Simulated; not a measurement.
**ZrO$_{2}$: geometry relaxation**

System: ZrO$_{2}$ (6 atoms in the cell).
Method: DFT, PBE, plane-wave PAW, default files, scalar-relativistic, no spin polarisation.

The structure derives from a Materials Project entry. It belongs to a series of runs on one base structure; here: ions relaxed at fixed cell.

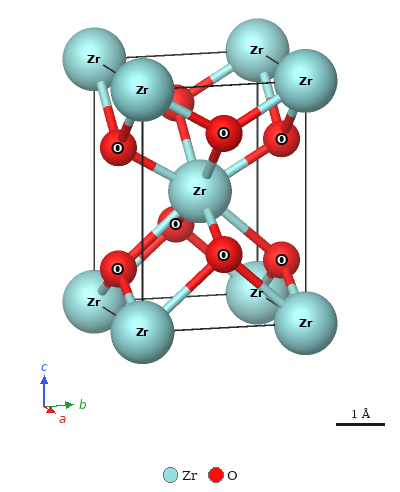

**Figure 1.** The structure as given in the input (ball-and-stick view of the cell of the calculation, seen slightly off an axis).

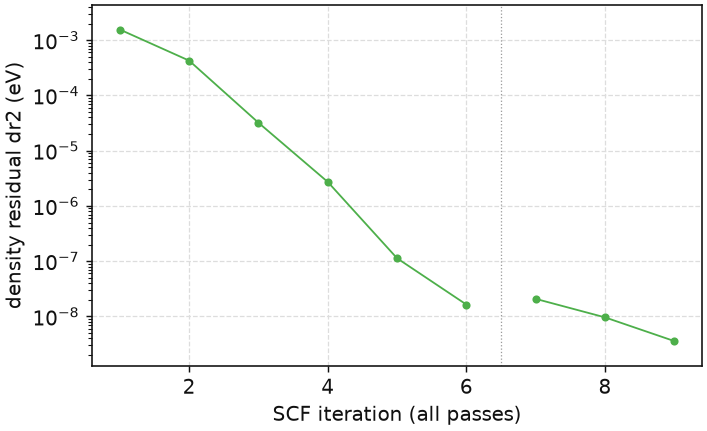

**Figure 2.** Convergence of the self-consistent field: density residual dr2 against the SCF iteration. The dotted lines part the SCF passes of the relaxation: geometry steps, rejected trials and re-solves on a re-selected basis. The passes take 6 and 3 iterations.

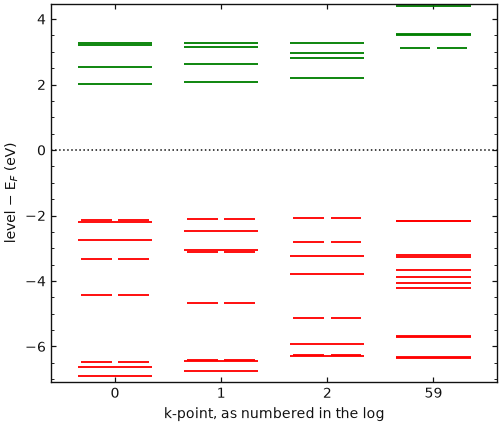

**Figure 3.** Kohn–Sham levels near the Fermi level (dotted) at the few k-points that the log prints; levels within 0.02 eV of each other stand side by side. Among these points the highest filled and lowest empty levels are 4.10 eV apart; the gap on the full mesh, 4.06 eV, has an edge at a point that isn't printed.

The input and output of the run follow.

### Input file
```yaml
crystal:
  lattice:
    - [3.60016846, 0.0, 0.0]
    - [0.0, 3.60016846, 0.0]
    - [0.0, 0.0, 5.22515604]
  atoms:
    - { symbol: Zr, position: [0.0, 0.0, 0.0] }
    - { symbol: Zr, position: [0.5, 0.5, 0.5] }
    - { symbol: O, position: [0.0, 0.5, 0.30177491] }
    - { symbol: O, position: [0.0, 0.5, 0.80177491] }
    - { symbol: O, position: [0.5, 0.0, 0.69822509] }
    - { symbol: O, position: [0.5, 0.0, 0.19822509] }
kpoints:
  mp_grid: { grid: [9, 9, 7] }
scf:
  occupations: { method: fermi_dirac, width: 0.01 }
hamiltonian:
  xc: pbe
  pseudopotentials: { kind: paw }
output:
  forces: true
  stress: true
  populations: true
  efg:
    quadrupole_moments_barn: { Zr: -0.176, O: -0.02558 }
    contact_densities: true
relax:
  f_tol: 0.02
  max_steps: 60
```

Launch command:
```bash
dft run input.yaml --threads 1 --pin off --max-ram 3072MiB --backend cpu --events-out ev --progress --plain --runs-dir out
```

### Log
```
Warning: output.stress: scf.convergence.dr2_threshold = 1e-7 eV (the SCF's general default) is looser than the 6e-10 eV advised for a printed stress (1e-10 eV for each atom of the cell: 6). What an SCF threshold leaves in a stress goes as its square root, and in the free energy as the threshold itself, and one threshold admits the most on a small cell: of the crystals measured, under no hybrid functional and no lock of the moments, on runs that ended without the residual-converged pass, on stresses that held no estimate of that error, the worst erred by over 100 MPa in a component at 1e-7 eV an atom and by under 5 at 1e-10. Every solve of this run answers to scf.convergence.dr2_threshold, and the tensor of one is reported: a single SCF on the reported geometry and on this run's grids (its basis.xc_grid and basis.ecutrho_ratio typed), with scf.convergence.dr2_threshold at 6e-10 eV or tighter, prints it and tightens no other solve. Else set scf.convergence.dr2_threshold to 6e-10 eV or tighter. The threshold is an SCF's pass mark: one that does not reach it within its budget of iterations ends unconverged, or closes short of it on a stop that the run arms, and scf.convergence.dr2_threshold's page says what that costs each kind of run
Zr: output.efg is read without spin–orbit coupling, which moves field gradients at and beside such atoms by some per cent and up to a factor of two; PAW files take it under magnetization.noncollinear and magnetization.spin_orbit
Engine: dft, aarch64-unknown-linux-gnu
Pseudopotentials: kind: paw
Pseudopotential: Zr, paw, valence charge 12, recommended cutoff 420 eV (normal), Zr.paw
Pseudopotential: O, paw, valence charge 6, recommended cutoff 420 eV (normal), O.paw
Functional definition: PBE
  parameter kappa = 0.804
  parameter beta = 0.06672455060314922
  exchange = pbe_x(kappa = kappa, mu = beta*pi^2/3)
  correlation = pbe_c(beta = beta)
Crystal: 6 atoms, lattice volume = 67.724 Å³
Basis set: ecut = 420 eV, 1297 PW (Γ), exchange–correlation on 50×50×72 points (8 copies of the dense FFT grid, shifted against one another)
Bands: 30, of which v1, the nominal top of the filled ones, is band 24 counted from 1 (23 counted from 0)
Symmetry: 16 space group operations
Space group: P42/nmc (ITA 137), of the structure as read, at distance tolerance 4.1e-5 Å
k-points: 60 of 567
Non-local potential: Zr, projectors of the file, l = 0: 3, l = 1: 2, l = 2: 2, l = 3: 2
Non-local potential: O, projectors of the file, l = 0: 2, l = 1: 2, l = 2: 1
PAW form: soft (Blöchl's): semilocal exchange-correlation on the pseudo side does not see the compensation charge
PAW one-centre angular grid: Zr, 590 points (default); XC on 64 Gauss nodes
PAW one-centre angular grid: O, 110 points (default); XC on 64 Gauss nodes
Initial density: superposition of atomic densities (neutral atoms: chi_scale 0, normalization atom), corrected by the library's trained network
Initial wavefunctions: pseudopotential atomic-orbital guess
Functional: x = pbe(κ = 0.804, μ = 0.2195149727645171), c = pbe(β = 0.06672455060314922)
SCF iter   1: F=—  HF=-10647.829159 eV  |F-HF|=—  |Δ(HF+E_count)|=         —  Δρ=3.22e-3  dr2=1.56e-3  ethr=1.77e-3  ⟨swp⟩=5.8  Hψ=7485  notcnv=0
preconditioner: auto → Resta (q_TF=auto, 2.576 Å⁻¹)  ε∞=4.2  [insulator: Δε(μ)=4.063 eV  Ē_g=16.735 eV  σ=0.010 eV  W_gap=1.00  n_scr=20 (ndim 8)  ℏωp=29.9 eV  f_vac=0.019  D(μ)=0.00/eV (n_scr^D=0)  ε∞_Penn≈4.2]
SCF iter   2: F=—  HF=-10647.828905 eV  |F-HF|=—  |Δ(HF+E_count)|=   2.54e-4  Δρ=1.65e-3  dr2=4.27e-4  ethr=3.26e-6  ⟨swp⟩=2.0  Hψ=3960  notcnv=0  defer=120
SCF iter   3: F=—  HF=-10647.829161 eV  |F-HF|=—  |Δ(HF+E_count)|=   2.56e-4  Δρ=2.81e-4  dr2=3.21e-5  ethr=8.89e-7  ⟨swp⟩=2.0  Hψ=2894  notcnv=0  defer=120
iter 4 did not close the SCF: its close was put off for the readings that it lacked (scf_convergence_deferred on its scf_iter line)
SCF iter   4: F=-10647.829161 eV  HF=-10647.829160 eV  |F-HF|=1.12e-6  |Δ(HF+E_count)|=   1.26e-6  Δρ=8.14e-5  dr2=2.72e-6  ethr=6.69e-8  ⟨swp⟩=2.0  Hψ=2640  notcnv=0  defer=120
iter 5 did not close the SCF: its close was put off for the readings that it lacked (scf_convergence_deferred on its scf_iter line)
SCF iter   5: F=-10647.829162 eV  HF=-10647.829162 eV  |F-HF|=1.23e-7  |Δ(HF+E_count)|=   1.89e-6  Δρ=1.75e-5  dr2=1.13e-7  ethr=5.68e-9  ⟨swp⟩=2.0  Hψ=2441  notcnv=0  defer=120
SCF iter   6: F=-10647.829162 eV  HF=-10647.829162 eV  |F-HF|=1.49e-8  |Δ(HF+E_count)|=   1.30e-7  Δρ=6.28e-6  dr2=1.64e-8  ethr=2.35e-10  ⟨swp⟩=1.8  Hψ=5171  notcnv=0
SCF 1 converged in 6 iterations: F = -10647.829162 eV  dr2 = 1.64e-8
  greatest PAW one-centre occupation: 0.995 electrons in one spin orbital (limit 2), on the Zr atom at site 1 (counted from 0), in its partial waves of l = 0
relax step   1: F+E_penalty+E_count = -10647.82916172 eV  Δ(F+E_penalty+E_count) = +0.000e0 eV  max|allowed force component| = 8.765e-3 eV/Å  Δτ_max = 0.0000 Å  (6 SCF iters, dr2 threshold 1.00e-5 eV, accepted)
Initial density: handed on by an earlier stage of this run
Initial wavefunctions: those handed on with the density
iter 1 solved again at ethr=4.43e-11 eV; its pass at ethr=3.10e-3 eV (dr2=2.13e-8 eV) is discarded
SCF iter   1: F=—  HF=-10647.829298 eV  |F-HF|=—  |Δ(HF+E_count)|=         —  Δρ=7.35e-6  dr2=2.08e-8  ethr=4.43e-11  ⟨swp⟩=1.1  Hψ=5046  notcnv=0  defer=120
preconditioner: auto → Resta (q_TF=auto, 2.576 Å⁻¹)  ε∞=4.2  [insulator: Δε(μ)=4.059 eV  Ē_g=16.733 eV  σ=0.010 eV  W_gap=1.00  n_scr=20 (ndim 8)  ℏωp=29.9 eV  f_vac=0.019  D(μ)=0.00/eV (n_scr^D=0)  ε∞_Penn≈4.2]
SCF iter   2: F=—  HF=-10647.829162 eV  |F-HF|=—  |Δ(HF+E_count)|=   1.36e-4  Δρ=4.20e-6  dr2=9.62e-9  ethr=4.34e-11  ⟨swp⟩=4.1  Hψ=5594  notcnv=0
SCF iter   3: F=-10647.829162 eV  HF=-10647.829162 eV  |F-HF|=3.17e-9  |Δ(HF+E_count)|=   4.88e-9  Δρ=2.31e-6  dr2=3.58e-9  ethr=2.00e-11  ⟨swp⟩=2.0  Hψ=5698  notcnv=0
SCF 2 converged in 3 iterations: F = -10647.829162 eV  dr2 = 3.58e-9
relax step   2: F+E_penalty+E_count = -10647.82916173 eV  Δ(F+E_penalty+E_count) = -2.259e-9 eV  max|allowed force component| = 8.770e-3 eV/Å  Δτ_max = 0.0000 Å  (3 SCF iters, accepted)
NSCF: frozen V_eff on 60 k-points
the band table was solved once a step of the walk had ended and its energy, with any forces and stress, was formed, with the checks that follow a solve (7788 applications of the Hamiltonian). They found nothing against the state; the energy, forces and stress were not computed again (output.eigenvalues in the input reference)
SCF converged after 3 iterations
Free energy (F): -10647.829162 eV
Harris-Foulkes:  -10647.829162 eV  (|F-HF|=3.17e-9)
Internal energy: -10647.829162 eV  (E = F + TS)
E sigma→0 (E₀):  -10647.829162 eV
Fermi energy:    13.137696 eV
--- Per-component energies (eV) ---
  E_band       = -145.391883
  E_kinetic    = 1375.386339
  E_local      = -2350.651035  (includes V_loc(G=0)·N_el)
  E_nonlocal   = 343.010584
  E_hartree    = 776.246841
  E_xc         = -623.788285
  E_vxc        = -765.460777  (∫ρ·V_xc dr)
  E_paw        = -6537.916937  (= ΣΔE_a)
  E_vpaw       = -300.181878  (= ΣTr[D̂ρ^β])
  E_aug_tail   = 0.010103  (compensation charges beyond the density's cutoff)
  E_ewald      = -3630.126773
  E_smearing   = -0.000000  (= −TS)
  E_closure    = -0.000000  (closes the sum)
  Σ components = -10647.829162   (vs F -10647.829162, Δ=0.00e0)
--- Forces (eV/Å), atoms counted from 1 ---
  atom   1  Zr     0.00000000     0.00000000     0.00000000
  atom   2  Zr     0.00000000     0.00000000    -0.00000000
  atom   3  O      0.00000000     0.00000000     0.00876966
  atom   4  O      0.00000000     0.00000000     0.00876966
  atom   5  O      0.00000000     0.00000000    -0.00876966
  atom   6  O      0.00000000     0.00000000    -0.00876966
  max |Σ_I F_I| component: 0.00e0 eV/Å
--- Stress (GPa, compression-positive) ---
        3.866329       0.000000       0.000000
        0.000000       3.866329       0.000000
        0.000000       0.000000       3.484551
  P = ⅓ Tr σ = 3.7391 GPa (37.391 kbar)
--- PAW observables at the nuclei: V_zz in 10²¹ V/m², potentials from the cell's mean, atoms counted from 1 ---
  atom   1  Zr V_zz =    +5.570069   η = 0.0000   by run symmetry: allowed   C_q = -23.7043 MHz
            electrostatic potential = -5926.102717 V   contact ρ = 490527.887840 e/Å³
  atom   2  Zr V_zz =    +5.570069   η = 0.0000   by run symmetry: allowed   C_q = -23.7043 MHz
            electrostatic potential = -5926.102717 V   contact ρ = 490527.887840 e/Å³
  atom   3  O  V_zz =    +0.816845   η = 0.1500   by run symmetry: allowed   C_q = -0.5052 MHz
            electrostatic potential = -628.510985 V   contact ρ = 2156.809723 e/Å³
  atom   4  O  V_zz =    +0.816845   η = 0.1500   by run symmetry: allowed   C_q = -0.5052 MHz
            electrostatic potential = -628.510985 V   contact ρ = 2156.809723 e/Å³
  atom   5  O  V_zz =    +0.816845   η = 0.1500   by run symmetry: allowed   C_q = -0.5052 MHz
            electrostatic potential = -628.510985 V   contact ρ = 2156.809723 e/Å³
  atom   6  O  V_zz =    +0.816845   η = 0.1500   by run symmetry: allowed   C_q = -0.5052 MHz
            electrostatic potential = -628.510985 V   contact ρ = 2156.809723 e/Å³
--- Band table (eV; the first three rows and the last of 60) ---
  k-point 0: bands = ["-36.3139", "-36.2623", "-14.8617", "-14.3322", "-14.3322", "-14.2242", "-14.1871", "-14.1871", "-6.4208", "-5.2034", "-4.5887", "-4.2859", "6.2448", "6.5009", "6.6665", "6.6665", "8.7106", "8.7106", "9.8066", "9.8066", "10.3968", "10.9548", "11.0068", "11.0068", "15.1579", "15.6740", "16.3478", "16.3971", "17.6944", "17.9904"]
  k-point 1: bands = ["-36.3114", "-36.2649", "-14.8339", "-14.3252", "-14.3252", "-14.2604", "-14.1943", "-14.1943", "-6.3355", "-5.1625", "-4.6933", "-4.3325", "6.4025", "6.6865", "6.7233", "6.7233", "8.4677", "8.4677", "10.0120", "10.0120", "10.0981", "10.6500", "11.0217", "11.0217", "15.2080", "15.7539", "16.2774", "16.3998", "17.9462", "18.2875"]
  k-point 2: bands = ["-36.3042", "-36.2721", "-14.7541", "-14.3585", "-14.3053", "-14.3053", "-14.2146", "-14.2146", "-6.0958", "-5.0451", "-4.9699", "-4.4678", "6.8608", "6.8916", "6.8916", "7.2112", "8.0182", "8.0182", "9.3557", "9.8869", "10.3371", "10.3371", "11.0559", "11.0559", "15.3521", "15.9627", "16.0881", "16.4179", "18.5415", "18.9834"]
  k-point 59: bands = ["-36.2560", "-36.2556", "-14.7388", "-14.7292", "-14.6434", "-14.6281", "-14.3473", "-14.3473", "-4.7663", "-4.7428", "-4.6409", "-4.6093", "6.7841", "6.8205", "7.4240", "7.4731", "8.9103", "9.0691", "9.2607", "9.4809", "9.8830", "9.9178", "10.9558", "10.9809", "16.2429", "16.2438", "16.6481", "16.6735", "17.5456", "17.6606"]
--- Relaxed structure (2 steps of the walk, 2 accepted, 0 SCFs on fresh bases) ---
  F+E_penalty+E_count = -10647.82916173 eV   max|allowed force component| = 8.770e-3 eV/Å
  atoms:
    - { symbol: Zr, position: [0.0, 0.0, 0.0] }
    - { symbol: Zr, position: [0.5, 0.5, 0.5] }
    - { symbol: O, position: [0.0, 0.5, 0.30177491] }
    - { symbol: O, position: [0.0, 0.5, 0.80177491] }
    - { symbol: O, position: [0.5, 0.0, 0.69822509] }
    - { symbol: O, position: [0.5, 0.0, 0.19822509] }
--- Löwdin populations: 6 sites ---
  site symbol       q [e]
     0     Zr     10.5498
     1     Zr     10.5498
     2      O      6.6753
     3      O      6.6753
     4      O      6.6753
     5      O      6.6753
  spilling = 0.004149 (of n_electrons = 48.000000)
```

### Trajectory as extended XYZ (Å, eV, eV/Å), 2 frames, from step=1 to step=2
```
6
Lattice="3.6002 0.0000 0.0000 0.0000 3.6002 0.0000 0.0000 0.0000 5.2252" Properties=species:S:1:pos:R:3:forces:R:3 step=1 energy=-10647.82916
Zr    0.0000    0.0000    0.0000    0.0000   0.0000   0.0000
Zr    1.8001    1.8001    2.6126    0.0000   0.0000   0.0000
O     0.0000    1.8001    1.5768    0.0000   0.0000   0.0088
O     0.0000    1.8001    4.1894    0.0000   0.0000   0.0088
O     1.8001    0.0000    3.6483    0.0000   0.0000  -0.0088
O     1.8001    0.0000    1.0358    0.0000   0.0000  -0.0088
6
Lattice="3.6002 0.0000 0.0000 0.0000 3.6002 0.0000 0.0000 0.0000 5.2252" Properties=species:S:1:pos:R:3:forces:R:3 step=2 energy=-10647.82916
Zr    0.0000    0.0000    0.0000    0.0000   0.0000   0.0000
Zr    1.8001    1.8001    2.6126    0.0000   0.0000   0.0000
O     0.0000    1.8001    1.5768    0.0000   0.0000   0.0088
O     0.0000    1.8001    4.1894    0.0000   0.0000   0.0088
O     1.8001    0.0000    3.6483    0.0000   0.0000  -0.0088
O     1.8001    0.0000    1.0358    0.0000   0.0000  -0.0088
```

### Results in brief

| quantity | value |
| --- | --- |
| outcome | converged |
| space group (tolerance 0.01 Å) | P4₂/nmc (137) |
| electrons treated | 48 |
| free energy | −10647.8292 eV |
| Fermi energy | 13.138 eV |
| gap on the k-point mesh | 4.06 eV |
| pressure | 3.74 GPa |
| final volume | 67.72 Å³ |
| field gradient V_zz (10²¹ V/m²) | Zr 5.57, Zr 5.57, O 0.82, O 0.82, O 0.82, O 0.82 |
| largest force (length of the vector) at the end | 0.009 eV/Å |
| final cell | a = 3.600 Å, b = 3.600 Å, c = 5.225 Å, α = 90.00°, β = 90.00°, γ = 90.00° |
| hardware | 1 thread of Arm Neoverse V1, 24 GiB of memory available, shared host |
| wall time | 17 s |
| peak memory | 0.43 GiB |

### Remarks

The program warns: the field gradients leave out spin–orbit coupling; the SCF threshold is looser than advised for the printed stress.
